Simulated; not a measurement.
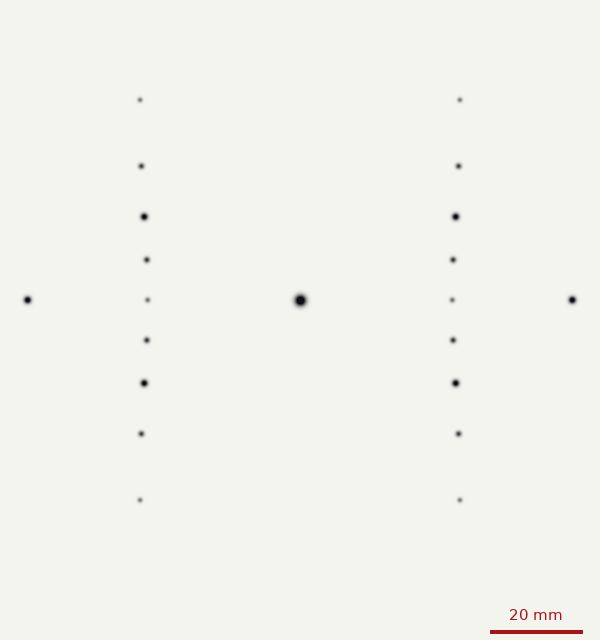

Simulated X-ray rotation photograph: Cu Kα radiation (λ = 1.5418 Å), cylindrical film of radius 57.3 mm unrolled, rotation axis vertical and normal to the beam, kinematic intensities without Lorentz or polarisation factors, the film spanning ±63° about the beam; spots down to d = 1.55 Å.

Q: What lattice repeat along the rotation axis do the layer lines give?

A: The first layer line lies 8.8 mm from the equator, so tan ν = 0.154, sin ν = 0.152 and the period is λ/sin ν = 10.14 Å. Further lines follow at 18.3, 29.4, 43.9 mm.

The crystal is Li, space group P6_3/mmc (No. 194), a = 3.092 Å, c = 10.137 Å (hexagonal axes). Structure: coordinates from a relaxation with DFT r2SCAN, scalar-relativistic, plane waves, PAW.

Q: About which axis was it rotated?

A: About [001], whose length in the conventional cell is 10.137 Å.

The r2SCAN cell relaxation behind this (4 atoms in its input) needed 68 s of wall time on one thread (processor not recorded). The program was a development build.
